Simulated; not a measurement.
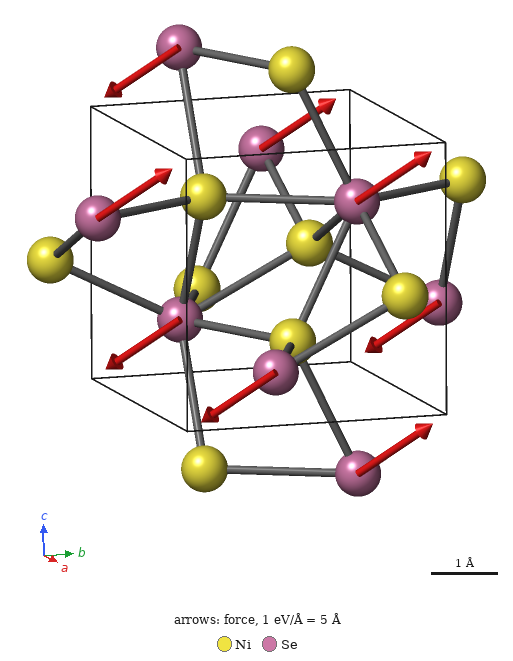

Starting geometry of crystalline Ni$_{3}$Se$_{2}$ (set up in R32) with the computed forces as red arrows. A ball-and-stick model of the cell of the calculation, seen slightly off an axis.

The calculation used an electronic-structure code, DFT r2SCAN, scalar-relativistic, plane waves, PAW. (plane-wave cutoff 500 eV; k-point mesh 9 × 9 × 9; occupations gaussian; smearing width 0.1 eV; no spin polarisation; cell and atoms relaxed; force threshold 0.005 eV/Å; at most 80 steps)

**Is this structure relaxed? If not, where do the atoms go?**

It isn't relaxed: the largest force vector, on Se atoms, is 0.31 eV/Å. The atoms end up moving mostly along the starting forces (cosine between the two patterns 0.93). After 4 accepted moves (5 points after the start) the energy has fallen by 5.6 meV per atom. The largest force component goes from 0.31 to 0.00039 eV/Å. The pressure goes from −1.85 to −0.01 GPa. The SCF was repeated once at an unchanged geometry on a basis and grid sized afresh for the cell, which shifted the energy by 0.2 meV per atom at most. The largest moves relative to the cell, 0.053 Å, are those of Se atoms. By element the largest moves are Se 0.053 Å, Ni 0.016 Å. The drawn cell changes as follows: a = b = c 4.240 → 4.205 Å (−0.8 %); the volume changes by −2.5 %. Near-neighbour distances that change, for instance: Ni–Se 2.381 → 2.358 Å, Ni–Se 2.359 → 2.372 Å. Bond angles that change, for instance: Se–Ni–Se 100.6° → 102.9°. The space group stays R32 (No. 155). The run took 10 min on 1 thread of Arm Neoverse V1 (shared host), peak memory 0.66 GiB.
